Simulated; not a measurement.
Ga$_{8}$N$_{8}$O: nudged elastic band (part 3 of 3)

Ga$_{8}$N$_{8}$O (defect cell, 17 atoms in the cell); DFT PBE, scalar-relativistic, plane waves, PAW, no spin polarisation; cutoff 420 eV, 3×3×3 k-mesh, Gaussian smearing of 0.02 eV. The structure derives from a Materials Project entry. The run did not end well. It belongs to a series of runs on one base structure; here: climbing-image band for the jump of O by 3.22 A.

Geometry of the input (Å; fractional positions):
```
4.5485  0.0000  4.5485
0.0000  -4.5485  4.5485
4.5485  -4.5485  0.0000
Ga 0.0002  0.5002  0.5002
Ga 0.0002  -0.0006  0.5002
Ga 0.4995  0.5002  0.5002
Ga 0.4993  -0.0007  0.5021
Ga 0.0002  0.5002  0.9994
Ga 0.0020  -0.0007  0.9993
Ga 0.4993  0.5021  0.9993
Ga 0.4993  -0.0007  0.9993
N  0.1144  0.6144  0.1356
N  0.1144  0.1356  0.1356
N  0.6356  0.6144  0.1356
N  0.6250  0.1250  0.1250
N  0.1250  0.6250  0.6250
N  0.1144  0.1356  0.6145
N  0.6356  0.6144  0.6145
N  0.6356  0.1356  0.6145
O  0.3750  0.8750  0.8751
```

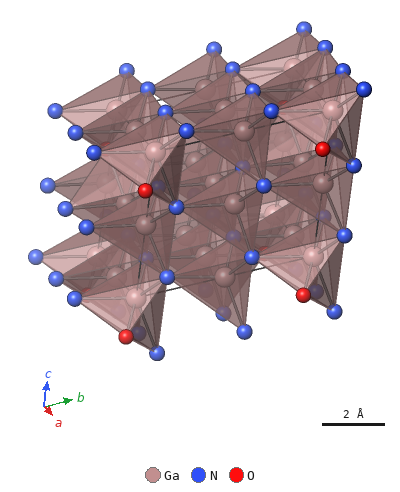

Fig. 1: The structure as given in the input (polyhedral view of the cell of the calculation, seen slightly off an axis; polyhedra are completed across the faces of the cell).

Output, continued:
```
  k-point 0: bands = ["-10.9833", "-6.0226", "-5.4031", "-5.3765", "-5.3620", "-5.2184", "-5.1621", "-5.1532", "-4.8349", "-3.9314", "-3.8805", "-3.8432", "-3.8148", "-3.8072", "-3.7919", "-3.7835", "-3.7666", "-3.7489", "-3.7264", "-3.7134", "-3.7013", "-3.6906", "-3.6831", "-3.6251", "-3.5791", "-3.5789", "-3.5496", "-3.5406", "-3.5322", "-3.5275", "-3.5221", "-3.5073", "-3.4942", "-3.4846", "-3.4795", "-3.4577", "-3.4460", "-3.4402", "-3.4126", "-3.3860", "-3.3031", "-3.3008", "-2.3398", "-2.2749", "-2.2292", "-2.0789", "-1.9466", "-1.8035", "-1.7519", "2.1095", "2.2078", "2.4351", "3.1583", "3.2299", "3.3919", "4.4958", "5.0813", "6.0124", "6.4426", "6.9742", "7.0521", "7.1060", "7.6086", "7.9786", "7.9951", "8.4082", "8.4443", "8.6558", "8.6668", "8.7696", "9.0542", "9.1951", "9.4658", "9.5414", "9.5529", "11.1410", "12.3710", "13.2675", "13.8379", "14.0129", "14.4692", "14.6764", "15.0194", "16.1823", "16.5443", "16.9094", "17.3143", "17.9487", "18.3643", "18.5158", "18.7851", "19.4322"]
  k-point 1: bands = ["-10.9708", "-5.8895", "-5.4840", "-5.3456", "-5.3192", "-5.2392", "-5.2243", "-5.1696", "-4.8017", "-3.9151", "-3.8830", "-3.8158", "-3.8107", "-3.7980", "-3.7623", "-3.7470", "-3.7389", "-3.7354", "-3.7168", "-3.7146", "-3.6848", "-3.6732", "-3.6533", "-3.6400", "-3.6102", "-3.5964", "-3.5894", "-3.5769", "-3.5695", "-3.5596", "-3.5453", "-3.5323", "-3.5121", "-3.5073", "-3.4903", "-3.4852", "-3.4499", "-3.4443", "-3.4309", "-3.3619", "-3.3258", "-3.3202", "-2.8954", "-2.2551", "-2.1806", "-2.1585", "-2.0133", "-1.9585", "-1.2434", "2.2381", "2.6680", "3.0410", "3.5479", "3.7265", "3.8815", "4.0849", "5.3447", "6.0767", "6.2258", "6.5670", "6.6722", "7.0745", "7.2408", "7.2835", "7.4558", "7.6909", "7.7590", "8.1781", "8.2390", "8.6096", "8.8506", "9.1142", "9.1918", "9.5396", "9.8135", "12.6047", "13.3342", "13.9822", "14.2635", "14.9354", "15.1578", "15.3112", "15.4290", "16.1363", "16.7787", "16.8778", "17.0364", "17.8219", "17.8890", "17.9905", "18.5809", "18.9800"]
  k-point 2: bands = ["-10.9756", "-5.8289", "-5.4706", "-5.3540", "-5.3119", "-5.2314", "-5.2017", "-5.1605", "-4.8182", "-3.8884", "-3.8476", "-3.8265", "-3.8146", "-3.8044", "-3.7693", "-3.7594", "-3.7460", "-3.7210", "-3.7168", "-3.6999", "-3.6903", "-3.6776", "-3.6688", "-3.6527", "-3.6153", "-3.6004", "-3.5811", "-3.5701", "-3.5684", "-3.5566", "-3.5409", "-3.5337", "-3.5250", "-3.5089", "-3.4929", "-3.4890", "-3.4698", "-3.4526", "-3.4509", "-3.3633", "-3.3208", "-3.3103", "-2.8439", "-2.3855", "-2.2290", "-2.1163", "-2.0483", "-1.9834", "-1.4867", "2.4659", "2.9702", "3.4365", "3.5657", "3.6913", "3.9578", "4.4778", "5.2779", "5.5303", "6.2180", "6.4716", "6.7493", "6.9812", "7.2051", "7.3445", "7.4077", "7.4634", "7.6955", "7.8550", "8.1949", "8.5673", "8.6961", "9.0511", "9.1946", "9.3911", "9.8403", "12.6386", "13.5068", "13.9858", "14.4622", "14.8032", "14.9764", "15.9449", "16.0489", "16.5333", "16.6484", "16.9084", "17.2213", "17.6038", "17.8481", "18.0310", "18.3503", "18.8861"]
  k-point 13: bands = ["-10.9681", "-5.6046", "-5.5604", "-5.4385", "-5.3410", "-5.2365", "-5.1955", "-5.1748", "-4.7530", "-3.9032", "-3.8311", "-3.8092", "-3.7995", "-3.7699", "-3.7585", "-3.7487", "-3.7223", "-3.7157", "-3.7029", "-3.6907", "-3.6861", "-3.6711", "-3.6616", "-3.6403", "-3.6295", "-3.6171", "-3.6015", "-3.5866", "-3.5759", "-3.5730", "-3.5630", "-3.5505", "-3.5329", "-3.5277", "-3.5075", "-3.4857", "-3.4815", "-3.4690", "-3.4278", "-3.3547", "-3.3320", "-3.2638", "-3.1524", "-2.7642", "-2.5528", "-2.0604", "-1.8188", "-1.7946", "-1.1958", "2.6137", "3.1692", "3.5461", "3.8191", "4.2173", "4.6017", "4.8043", "5.2989", "5.5881", "5.6806", "5.9190", "6.1229", "6.6425", "6.8500", "7.1230", "7.2795", "7.5786", "7.7313", "7.9461", "8.0156", "8.1116", "8.1985", "8.7268", "9.0661", "9.2817", "9.9282", "13.8231", "14.3578", "14.7654", "14.9930", "15.4506", "15.6971", "16.0686", "16.2182", "16.6218", "16.8676", "16.9510", "17.0893", "17.3200", "17.6673", "17.7741", "18.0247", "18.5488"]
End of that report.
this run last wrote the band of iteration 38 to [file]
Error: NEB band stopped at iteration 38: every band force meets `neb.f_tol`, and the climbing image lies 0.29 eV below image 0, an end point whose force meets `neb.f_tol`, so the climbing image is not the path's top. Start a new band with more images (`neb.images`), from another end point if image 0 is no minimum, or under a lower `neb.f_tol` if many atoms move together. Or start one with more iterations where a set `neb.max_iterations` left none to send an image back on the path. The run does that at most 2 times. If the run saved its iterations (`checkpoint.write`), a resume can also go on where `neb.max_iterations` alone kept an image from going back, or with more memory where, for lack of memory, the check of the climbing image's saddle order, or of a point between two images, was left unfinished (`no_room`). If the run saves its iterations (`checkpoint.write`), a resume makes this one's close again, and those of its solves that it does not hold; the last `neb_iteration` event holds every image's energy and geometry and what the close read of one, if anything (`data.images[]`: `lagrangian_ev`, `positions_ang`; `data.climbing_image`, where one climbs; `data.climbing_image_order`)
this run wrote the band of iteration 38 to [file] as well, whether or not its events were kept: a new run's `neb.initial_path` can list its `images[].positions_ang`
a run's events are kept only if it was started with --events-out <file>, and are in that file
```

The last band as extended XYZ (Å, eV, eV/Å):
```
17
Lattice="4.5485 0.0000 4.5485 0.0000 -4.5485 4.5485 4.5485 -4.5485 0.0000" Properties=species:S:1:pos:R:3:forces:R:3 image=0 energy=-33904.19563
Ga    2.2758   -4.5501    2.2758   -0.0132   0.0145  -0.0142
Ga    2.2759   -2.2725   -0.0017   -0.0135  -0.0156   0.0143
Ga    4.5470   -4.5500    4.5470    0.0132   0.0134   0.0130
Ga    4.5548   -2.2808    2.2677    0.0160  -0.0152  -0.0150
Ga    4.5466   -6.8208    2.2761    0.0152  -0.0160  -0.0152
Ga    4.5547   -4.5424    0.0061    0.0156   0.0156   0.0154
Ga    6.8164   -6.8291    4.5547   -0.0153  -0.0154   0.0157
Ga    6.8165   -4.5424    2.2679   -0.0153   0.0159  -0.0151
N     1.1370   -3.4114    3.3150    0.0001   0.0006   0.0136
N     1.1370   -1.2337    1.1371    0.0002   0.0146   0.0006
N     3.5077   -3.4113    5.6857   -0.0136   0.0001   0.0000
N     3.4114   -1.1374    3.4112    0.0000  -0.0004  -0.0003
N     3.4113   -5.6854    3.4115   -0.0003   0.0001   0.0000
N     3.3152   -3.4115    1.1369    0.0123   0.0005   0.0004
N     5.6857   -5.5895    5.6855   -0.0003  -0.0135   0.0002
N     5.6858   -3.4114    3.5075   -0.0004   0.0003  -0.0133
O     5.6857   -7.9602    5.6854   -0.0005   0.0005   0.0000
17
Lattice="4.5485 0.0000 4.5485 0.0000 -4.5485 4.5485 4.5485 -4.5485 0.0000" Properties=species:S:1:pos:R:3:forces:R:3 image=1 energy=-33904.75432
Ga    2.2179   -4.5519    2.2402   -0.1096   0.0628  -0.1097
Ga    2.2455   -2.2144   -0.0126   -0.0249   0.2450  -0.0351
Ga    4.5541   -4.5549    4.5763    0.0901   0.0528   0.0904
Ga    4.5429   -2.3529    2.2612    0.0324  -0.1543  -0.0207
Ga    4.5135   -6.7628    2.2679   -0.0349   0.2448  -0.0252
Ga    4.3706   -4.4098   -0.1556   -0.4977   0.4704  -0.4982
Ga    6.7875   -6.9013    4.5650   -0.0207  -0.1544   0.0326
Ga    6.9292   -4.4811    2.4028    0.4089   0.2479   0.4096
N     1.0983   -3.3669    3.2822   -0.0498   0.2073  -0.1045
N     1.1945   -1.1142    1.2168    0.2519   0.4389   0.2516
N     3.4955   -3.3909    5.7045    0.0307   0.1314   0.0574
N     3.4162   -1.2017    3.4384    0.0846  -0.1272   0.0847
N     3.3837   -5.6435    3.4061   -0.0166   0.1970  -0.0169
N     3.2600   -3.3669    1.1205   -0.1048   0.2075  -0.0495
N     5.6614   -5.7283    5.6836   -0.0063  -0.3567  -0.0062
N     5.6822   -3.3910    3.5177    0.0579   0.1314   0.0306
O     5.6325   -8.5861    5.6546   -0.0913  -1.8445  -0.0910
17
Lattice="4.5485 0.0000 4.5485 0.0000 -4.5485 4.5485 4.5485 -4.5485 0.0000" Properties=species:S:1:pos:R:3:forces:R:3 image=2 energy=-33905.62594
Ga    2.2323   -4.5172    2.1935    0.0137   0.0232  -0.0179
Ga    2.2310   -2.1540   -0.0707    0.0036   0.0340  -0.0215
Ga    4.5462   -4.5348    4.5386    0.0064   0.0169  -0.0145
Ga    4.5219   -2.3137    2.2507   -0.0001   0.0230  -0.0045
Ga    4.5250   -6.8216    2.2655    0.0141  -0.0106  -0.0006
Ga    4.2831   -4.2925   -0.2164   -0.0216   0.0476  -0.0214
Ga    6.7764   -6.8761    4.5623    0.0033   0.0180  -0.0020
Ga    6.9067   -4.4917    2.3947   -0.0025   0.0103  -0.0063
N     1.1121   -3.3999    3.3446    0.0132  -0.0049   0.0247
N     1.3674   -1.3124    1.3872    0.0676  -0.0691   0.0597
N     3.4136   -3.4192    5.6957   -0.0236  -0.0034  -0.0028
N     3.4353   -1.1934    3.4794    0.0150   0.0122   0.0148
N     3.3989   -5.6170    3.3432    0.0140   0.0172  -0.0238
N     3.2489   -3.2715    1.0855    0.0048   0.0425  -0.0124
N     5.6483   -5.7120    5.6639    0.0036   0.0139  -0.0073
N     5.6815   -3.3594    3.4650    0.0079   0.0197  -0.0190
O     5.2781   -9.1109    5.7869   -0.1196  -0.1906   0.0549
17
Lattice="4.5485 0.0000 4.5485 0.0000 -4.5485 4.5485 4.5485 -4.5485 0.0000" Properties=species:S:1:pos:R:3:forces:R:3 image=3 energy=-33905.68204
Ga    2.2827   -4.5095    2.2227    0.0024  -0.0002   0.0032
Ga    2.1645   -2.1991   -0.0932    0.0279  -0.0165  -0.0025
Ga    4.5365   -4.5298    4.5103    0.0039  -0.0046   0.0062
Ga    4.5219   -2.2577    2.1901    0.0002  -0.0067   0.0082
Ga    4.5175   -6.8623    2.3530    0.0007   0.0271  -0.0213
Ga    4.3020   -4.2766   -0.1996    0.0533  -0.0689  -0.0347
Ga    6.8483   -6.7887    4.5533   -0.0053  -0.0022   0.0009
Ga    6.8900   -4.5197    2.3040   -0.0249  -0.0081  -0.0135
N     1.1744   -3.4207    3.4495   -0.0013   0.0064  -0.0017
N     1.3859   -1.3663    1.4119    0.0030  -0.0035  -0.0426
N     3.4314   -3.3887    5.6843   -0.0019  -0.0031   0.0028
N     3.4489   -1.1369    3.4007   -0.0090   0.0008   0.0078
N     3.3602   -5.6578    3.4179    0.0082  -0.0085   0.0020
N     3.2511   -3.2427    1.0733   -0.0158   0.0176   0.0460
N     5.6866   -5.6524    5.6460   -0.0001  -0.0050   0.0075
N     5.6524   -3.3875    3.3492    0.0050  -0.0054   0.0074
O     4.7733   -9.5791    5.8965   -0.0462   0.0808   0.0244
17
Lattice="4.5485 0.0000 4.5485 0.0000 -4.5485 4.5485 4.5485 -4.5485 0.0000" Properties=species:S:1:pos:R:3:forces:R:3 image=4 energy=-33904.48661
Ga    2.2659   -4.5662    2.2563    0.0040  -0.0032  -0.0032
Ga    2.2522   -2.2975   -0.1169    0.0018  -0.0052  -0.0086
Ga    4.5258   -4.5705    4.5437    0.0015   0.0005   0.0006
Ga    4.5217   -2.3100    2.2556    0.0037  -0.0041  -0.0005
Ga    4.5305   -6.8292    2.2543   -0.0019  -0.0020   0.0008
Ga    4.5246   -4.5685   -0.3394   -0.0011  -0.0020  -0.0125
Ga    6.8005   -6.8440    4.5732   -0.0016  -0.0012  -0.0028
Ga    6.7849   -4.5751    2.2537    0.0019   0.0016   0.0025
N     1.1409   -3.4067    3.3984   -0.0019   0.0010   0.0016
N     1.3465   -1.3911    1.2673   -0.0002   0.0005   0.0022
N     3.3903   -3.4345    5.6892    0.0008   0.0000   0.0004
N     3.3628   -1.1848    3.3980   -0.0003   0.0035  -0.0005
N     3.3894   -5.7077    3.4103   -0.0019  -0.0003   0.0010
N     3.1624   -3.2069    1.2666   -0.0125   0.0108  -0.0030
N     5.6617   -5.7057    5.6898   -0.0004   0.0008   0.0004
N     5.6626   -3.4344    3.4091    0.0034   0.0041   0.0065
O     4.5260   -9.1213    5.9610    0.0048  -0.0047   0.0149
17
Lattice="4.5485 0.0000 4.5485 0.0000 -4.5485 4.5485 4.5485 -4.5485 0.0000" Properties=species:S:1:pos:R:3:forces:R:3 image=5 energy=-33905.68474
Ga    2.2610   -4.6182    2.4022    0.0006   0.0097  -0.0006
Ga    2.2293   -2.2797    0.0385   -0.0020   0.0009   0.0081
Ga    4.6058   -4.6097    4.6037    0.0002   0.0025  -0.0006
Ga    4.6668   -2.3968    2.2403    0.0006   0.0043   0.0047
Ga    4.5645   -6.8921    2.3555    0.0012   0.0026  -0.0018
Ga    4.7768   -4.8582   -0.1819    0.0305  -0.0122   0.0038
Ga    6.9221   -6.8761    4.5871    0.0032   0.0009  -0.0015
Ga    6.9004   -4.6305    2.3478    0.0010  -0.0002  -0.0001
N     1.1621   -3.4476    3.5098    0.0082   0.0014  -0.0057
N     1.1304   -1.1705    1.2356    0.0020   0.0027  -0.0032
N     3.4689   -3.4828    5.7483    0.0018   0.0005  -0.0009
N     3.4956   -1.3503    3.3155   -0.0015  -0.0092  -0.0111
N     3.4338   -5.7470    3.4906    0.0019   0.0016   0.0029
N     3.1653   -3.2248    1.4489    0.0002  -0.0214  -0.0174
N     5.7585   -5.7552    5.7224    0.0040   0.0077  -0.0031
N     5.7112   -3.4840    3.4338    0.0036  -0.0012   0.0035
O     3.2174   -8.7093    4.8723   -0.0554   0.0094   0.0230
17
Lattice="4.5485 0.0000 4.5485 0.0000 -4.5485 4.5485 4.5485 -4.5485 0.0000" Properties=species:S:1:pos:R:3:forces:R:3 image=6 energy=-33904.19563
Ga    2.2806   -4.5545    2.2680    0.0151  -0.0159  -0.0153
Ga    2.2723   -2.2761   -0.0019    0.0151   0.0160   0.0152
Ga    4.5500   -4.5470    4.5470   -0.0130  -0.0134   0.0131
Ga    4.5502   -2.2759    2.2759   -0.0143   0.0156  -0.0135
Ga    4.5423   -6.8163    2.2679   -0.0157   0.0154  -0.0153
Ga    4.5423   -4.5545    0.0062   -0.0154  -0.0156   0.0156
Ga    6.8292   -6.8162    4.5548    0.0150   0.0152   0.0160
Ga    6.8211   -4.5468    2.2758    0.0142  -0.0145  -0.0132
N     1.1373   -3.4111    3.4114    0.0003   0.0004   0.0000
N     1.2335   -1.1370    1.1370   -0.0136  -0.0006   0.0001
N     3.4114   -3.5074    5.6857   -0.0002   0.0136  -0.0003
N     3.4116   -1.1370    3.3152   -0.0004  -0.0005   0.0123
N     3.4113   -5.6856    3.5077    0.0000  -0.0001  -0.0136
N     3.4114   -3.3148    1.1370   -0.0006  -0.0146   0.0002
N     5.5895   -5.6855    5.6858    0.0133  -0.0003  -0.0004
N     5.6854   -3.4116    3.4113    0.0000  -0.0001  -0.0003
O     3.4115  -10.2337    5.6857    0.0000  -0.0005  -0.0005
```

What the run reported:

- outcome: not converged
- highest image above the start (band not converged): −0.291 eV
- highest image above the end: −0.291 eV
- wall time: 39 min (CPU time 1.6 h)
- peak memory: 1.9 GiB

The run did not converge: “NEB band stopped at iteration 38: every band force meets `neb.f_tol`, and the climbing image lies 0.29 eV below image 0, an end point whose force meets `neb.f_tol`, so the climbing image is not the path's top. Start a new band with more images (`neb.images`), from another end point if image 0 is no minimum, or under a lower `neb.f_tol` if many atoms move together …” Its last values aren't those of a finished run.

Hardware: 4 threads of Arm Neoverse V1. The host was shared with other jobs. The program was a development build.
